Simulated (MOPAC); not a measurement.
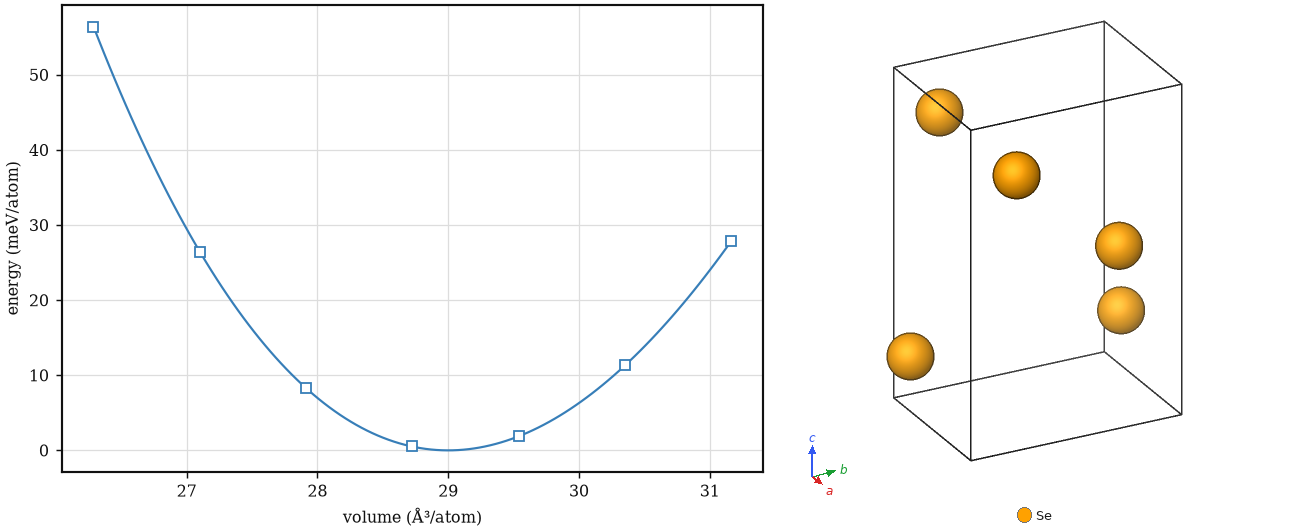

Plotted: energy against volume for Se, space group P3_221 (No. 154). The conventional cell is drawn beside the plot.

The given structure:
```
CELL_PARAMETERS angstrom
4.35517 0.00000 0.00000
-2.17759 3.77169 0.00000
0.00000 0.00000 4.94945
ATOMIC_POSITIONS crystal
Se 0.78300 0.78300 0.50000
Se 0.00000 0.21700 0.83333
Se 0.21700 0.00000 0.16667
```

How it was computed, with MOPAC 23.2.5: tight-binding or semiempirical theory, no spin polarisation; energies at scaled volumes of the given cell, shape and fractions fixed, counted from the fit's minimum, third-order Birch-Murnaghan fit. Level: PM6-D3H4.

k mesh 1×1×1; occupations none; potentials the method's own minimal valence basis; program settings supercell 3,3,2.

This calculation gives: equilibrium volume 29.00 Å³/atom and bulk modulus 61.6 GPa.

Now the level changes from PM6-D3H4 to PM7. How do these quantities change?

The equilibrium volume rises from 29.00 to 30.97 Å³/atom (+6.8 %) and the bulk modulus falls from 61.6 to 36.9 GPa (−40 %).

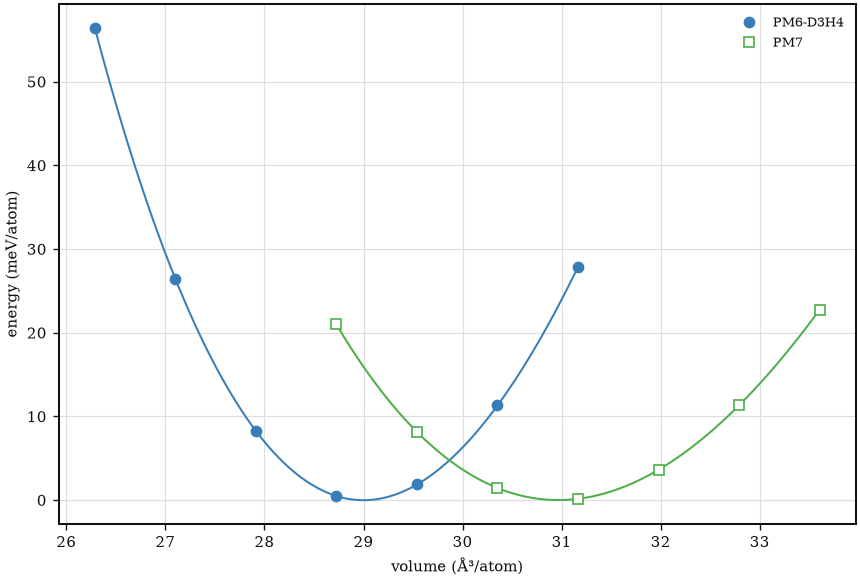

The two results together.

For both, limits of the calculation: gamma point supercell; the atomic fractions, and in a volume scan the shape, are frozen while scaling, which makes layered, chain and framework solids too stiff.

V0 and the bulk modulus come from third-order Birch–Murnaghan fits.

Timing: 16 timed runs behind this needed 2.1 to 16 s of wall time each (median 2.2 s), on one thread of Arm Neoverse V1. Launch command: `mopac Se.mop`. The hosts were shared, so the times are rough.
